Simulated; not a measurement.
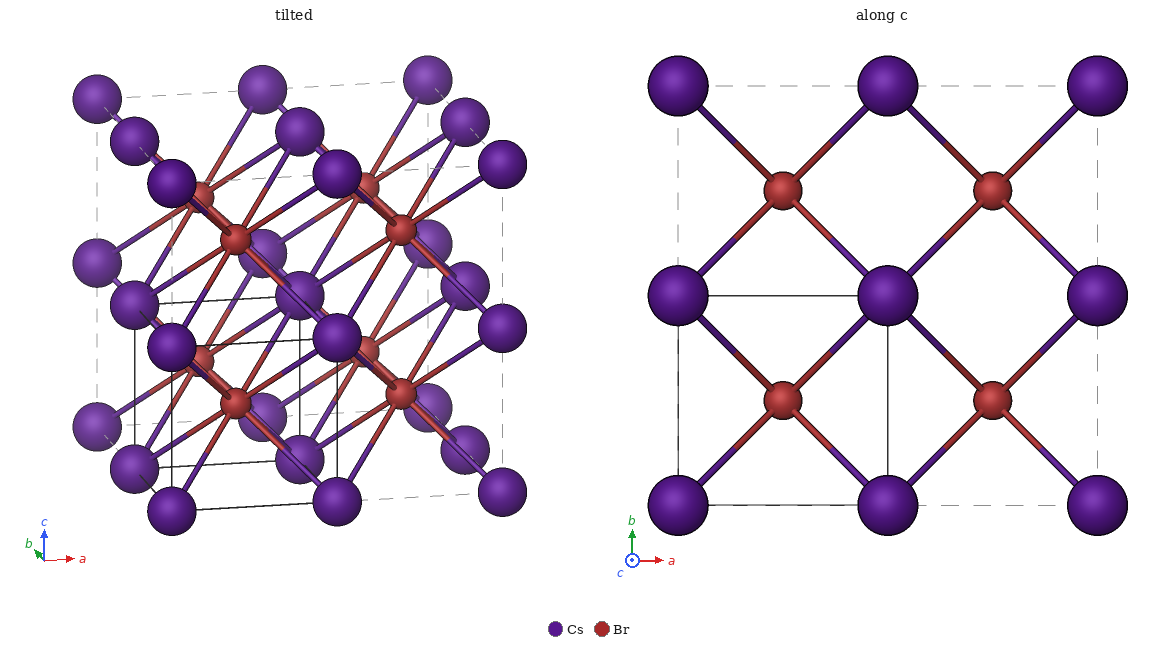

Structure drawing (ball-and-stick), viewed slightly off an axis and along the c axis. A block of 2×2×2 cells is shown, with one simulation cell in solid outline.

The input:
```yaml
crystal:
  lattice:
    - [3.7730516006, 0.0, 0.0]
    - [0.0, 3.7730516006, 0.0]
    - [0.0, 0.0, 3.7730516006]
  atoms:
    - { symbol: Cs, position: [0.0, 0.0, 0.0] }
    - { symbol: Br, position: [0.5, 0.5, 0.5] }
basis:
  ecutwfc: 420
kpoints:
  mp_grid: { grid: [6, 6, 6] }
hamiltonian:
  xc: lda
scf:
  occupations: { method: fixed }
output:
  eigenvalues: true
phonons:
  method: dfpt
  dielectric: true
  rigid_motions: translations
  eigenvectors: true
```
Run as:
```sh
dft run input.yaml --threads 1 --pin off --max-ram 1228MiB --backend cpu --events-out ev --progress --plain --runs-dir out
```

All computed values are from DFT LDA, scalar-relativistic, plane waves, PAW. Settings: an energy cutoff of 420 eV, k-grid 6×6×6, no spin polarisation.

> Is the electronic structure metallic or gapped?

An insulator at this level, with a gap of 3.68 eV on the k-mesh (the true edges may lie between mesh points, so the gap can be somewhat smaller).

> How strongly do the electrons screen (ε∞)?

ε∞ averages 4.2.

The structure comes from a structure as deposited in the Crystallography Open Database. The cell was then strained or its atoms displaced on purpose. The program was used for an electronic-structure calculation on it.

Cost: the LDA phonon run behind this took 18 s of wall time on one thread of AMD EPYC 7R43 (Zen 3), with a peak memory of 0.48 GiB. The host was shared, so the time is rough. The program was a development build.
